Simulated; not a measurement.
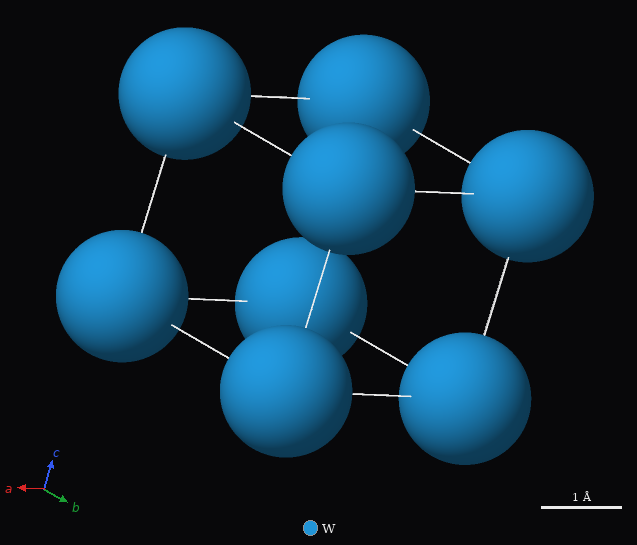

Spheres-only representation of a periodic structure, projected from a general direction. One simulation cell is framed, with atoms on its boundary repeated.

The input file of the run:
```yaml
crystal:
  lattice:
    - [-1.61726625, 1.57733375, 1.5973]
    - [1.61726625, -1.57733375, 1.5973]
    - [1.61726625, 1.57733375, -1.5973]
  atoms:
    - { symbol: W, position: [0.0, 0.0, 0.0] }
basis:
  ecutwfc: 420
kpoints:
  mp_grid: { grid: [20, 20, 20] }
hamiltonian:
  xc: pbe
scf:
  occupations: { method: gaussian, width: 0.15 }
output:
  forces: true
  stress: true
  eigenvalues: true
  write_density: true
  write_potential: true
  elf: true
  volumetric_format: npy
```
Run as:
```sh
dft run input.yaml --threads 1 --pin off --max-ram 2560MiB --backend cpu --events-out ev --progress --plain --runs-dir out
```

The numbers come from DFT PBE, scalar-relativistic, plane waves, PAW, using an energy cutoff of 420 eV, a 20×20×20 k-point grid, Gaussian smearing of 0.15 eV, no spin polarisation.

> Metal or not?

No gap: in this calculation bands cross the Fermi level.

> Under what pressure is the structure?

The computed pressure is -3.0 GPa (stretched: it would shrink). The stress isn't hydrostatic: its largest component is 7.0 GPa in size.

The structure was taken from a measured structure from the Crystallography Open Database. The cell was then strained or its atoms displaced on purpose. The program was used for an electronic-structure calculation on it.

Run time: the PBE single point behind this took 11 s on one thread of Arm Neoverse V2, with a peak memory of 0.46 GiB. The host was shared, and the program was a development build.
